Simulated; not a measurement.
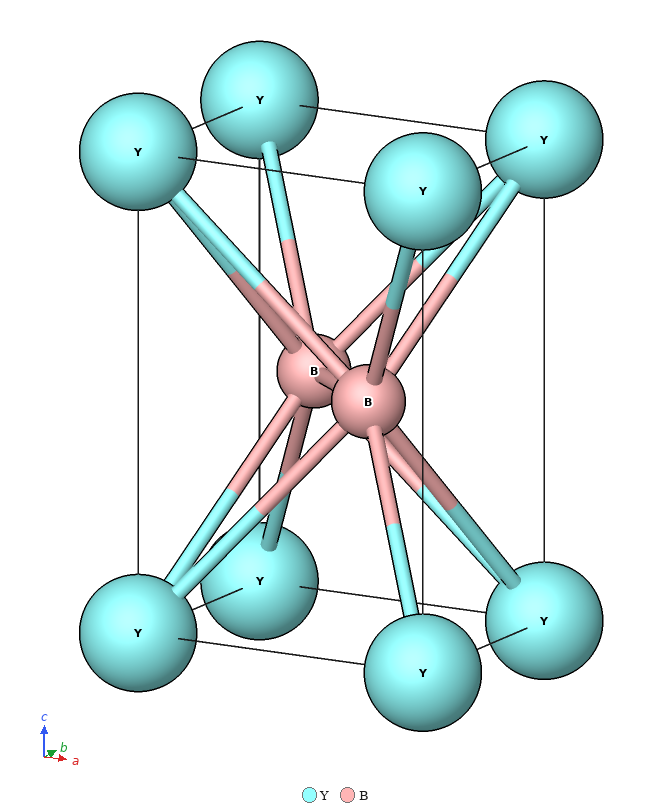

An orthographic ball-and-stick view of the structure, slightly off an axis. The parallelepiped is the conventional unit cell.

Size of the cell: a = 3.26 Å, b = 3.26 Å, c = 3.79 Å, α = 90.00°, β = 90.00°, γ = 120.00°.

### Count the atoms and give the formula.

YB$_{2}$. The cell holds 1 Y, 2 B, counting shared atoms by their share.

### Which prototype does it follow?

AlB₂ type.

### What is the topology of the bonding, in broad terms?

The bonds build a three-dimensional framework.

The initial geometry was a structure as deposited in the Crystallography Open Database. The cell was then strained or its atoms displaced on purpose. It went into a calculation with the program.

Time and hardware: the run behind this (3 atoms in its input) took 6.4 s (wall time) on one thread of Arm Neoverse V2, with a peak memory of 0.42 GiB. The host was shared, and the program was a development build.
